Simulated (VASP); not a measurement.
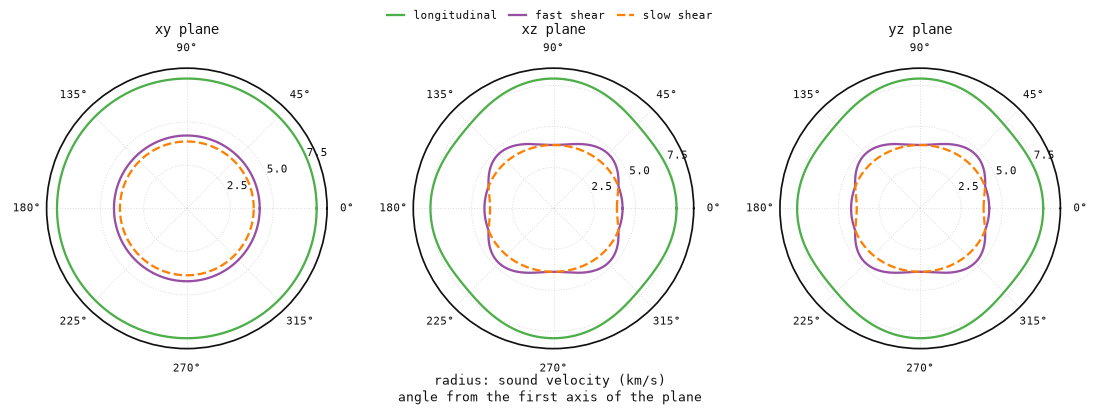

The picture above shows the sound velocities against the direction of travel in the xy, xz and yz planes, from the elastic constants and the density for GaN, space group P6_3mc (No. 186).

Structure:
```
CELL_PARAMETERS angstrom
3.18015 0.00000 0.00000
-1.59008 2.75409 0.00000
0.00000 0.00000 5.18268
ATOMIC_POSITIONS crystal
Ga 0.33333 0.66667 0.99923
Ga 0.66667 0.33333 0.49923
N 0.33333 0.66667 0.37577
N 0.66667 0.33333 0.87577
```

Method: plane-wave DFT, no spin polarisation; elastic constants in Voigt order on the axes of the given cell (VASP 6.6.1). Level: PBEsol.

k mesh 12×12×5; occupations Gaussian; smearing width 0.03 eV; potentials VASP PAW PBE potentials, recommended; wave cutoff 600 eV; read at relaxed cell.

The cell shown is the relaxed one, at which the result was read.

### How fast does sound travel along the Cartesian axes?

Along x the longitudinal wave runs at 7.51 km/s and the transverse ones at 4.21 and 3.87 km/s; along y the longitudinal wave runs at 7.51 km/s and the transverse ones at 4.21 and 3.87 km/s; along z the longitudinal wave runs at 7.92 km/s and the transverse ones at 3.87 and 3.87 km/s; along x + y they run at 7.51, 4.21 and 3.87 km/s (density 6.13 g/cm³).

Run time: the PBEsol elastic-constant run behind this (4 atoms in its input) needed 13 min of wall time on 2 MPI ranks of Intel Xeon 6975P-C (Granite Rapids). Launch command: `mpirun -np 2 vasp_std > vasp.out`. The host was shared with other jobs.
